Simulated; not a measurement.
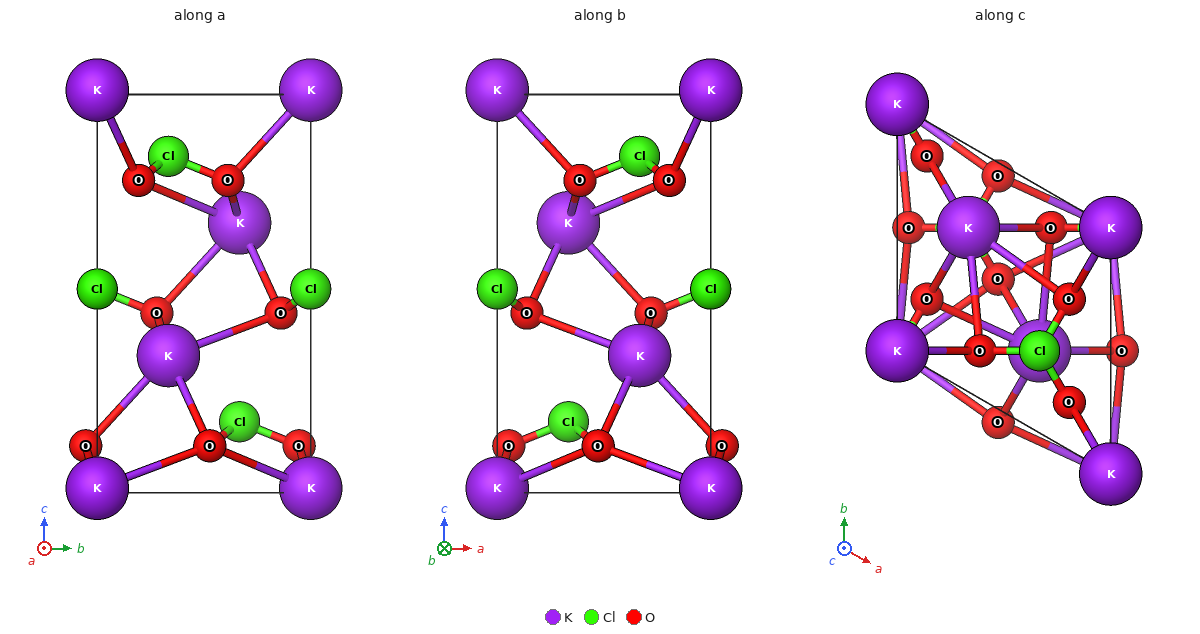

This ball-and-stick model is shown along the a axis, along the b axis and along the c axis. The wireframe shows the conventional unit cell.

Edges and angles: a = 5.805 Å, b = 5.805 Å, c = 9.377 Å, α = 90.00°, β = 90.00°, γ = 120.00°.

Bonds shown: Cl–O up to 1.95 Å, K–O up to 3.50 Å (cut-off distances).

The composition is KClO3.

### What lattice type does the structure have?

Rhombohedral (trigonal R) lattice; the crystal system is trigonal.

### Space group?

R3m (No. 160), with K on 3a, Cl on 3a and O on 9b.

Origin of the cell: a structure as deposited in the Crystallography Open Database. The picture shows the end point of a geometry optimisation with the program, DFT PBE, scalar-relativistic, plane waves, PAW.

Run time: the PBE cell relaxation behind this (5 atoms in its input) took 41 s on one thread of Intel Xeon 6975P-C (Granite Rapids). The host was shared, so the time is rough. The program was a development build.
